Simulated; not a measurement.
System: TlCrSe₂, space group R-3m (No. 166).

Starting cell:
```yaml
crystal:
  lattice:
    - [1.79447, 1.03604, 9.22341]
    - [-1.79447, 1.03604, 9.22341]
    - [0.00000, -2.07208, 9.22341]
  atoms:
    - { symbol: Cr, position: [0.00000, 0.00000, 0.00000] }
    - { symbol: Tl, position: [0.50000, 0.50000, 0.50000] }
    - { symbol: Se, position: [0.38463, 0.38463, 0.38463] }
    - { symbol: Se, position: [0.61537, 0.61537, 0.61537] }
```

Input of one of the runs behind the figure:
```
crystal:
  lattice:
    - [1.794473128, 1.0360395435, 9.223412]
    - [-1.794473128, 1.0360395435, 9.223412]
    - [0.0, -2.072079087, 9.223412]
  atoms:
    - { symbol: Cr, position: [0.0, 0.0, 0.0], spin: 3.0 }
    - { symbol: Tl, position: [0.5, 0.5, 0.5] }
    - { symbol: Se, position: [0.38463233, 0.38463233, 0.38463233] }
    - { symbol: Se, position: [0.61536767, 0.61536767, 0.61536767] }
basis:
  ecutwfc: 420
kpoints:
  mp_grid: { grid: [12, 12, 12] }
hamiltonian:
  xc: pbe
scf:
  occupations: { method: gaussian, width: 0.1 }
  lower_state_search: "off"
output:
  forces: true
  stress: true
  eigenvalues: true
  populations: true
  write_density: true
  write_potential: true
  elf: true
  volumetric_format: npy
magnetization:
  spin_polarized: true
relax:
  adjacent_minimum: "off"
  f_tol: 0.01
  max_steps: 60
  cell: { stress_tol: 0.05 }
```

Run as:
```bash
dft run input.yaml --threads 1 --pin off --max-ram 2560MiB --backend cpu --events-out ev --progress --plain --runs-dir out
```

How it was computed, with an electronic-structure code: several magnetic starts of one crystal ranked with cell and atoms relaxed in each order, signs over the magnetic atoms (u up, d down); plane-wave DFT of a periodic cell. Level: PBE.

cell charge 0 e; exact exchange fraction 0; dispersion correction none; potentials PAW default; wave cutoff 420 eV; k mesh 12x12x12; occupation rule Gaussian; occupation width 0.1 eV.

Describe the result: the energy above the lowest of each magnetic start. The cases: non-magnetic; ferromagnetic.

Among these starts the lowest is ferromagnetic; non-magnetic is 171 meV/atom higher. The largest site moment, in μB, is 0.000 for non-magnetic and 2.621 for ferromagnetic. The final order is non-magnetic for non-magnetic and ferromagnetic for ferromagnetic.

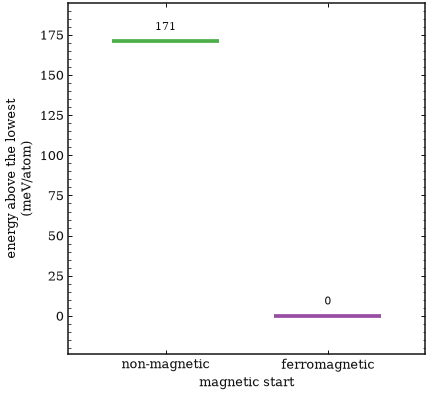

Of two timed runs behind this (PBE cell relaxation; inputs of 4 atoms), the shorter took 5.1 min of wall time and the longer 5.5 min, on one thread of Arm Neoverse V2. The hosts were shared, so the times are rough. The program was a development build.
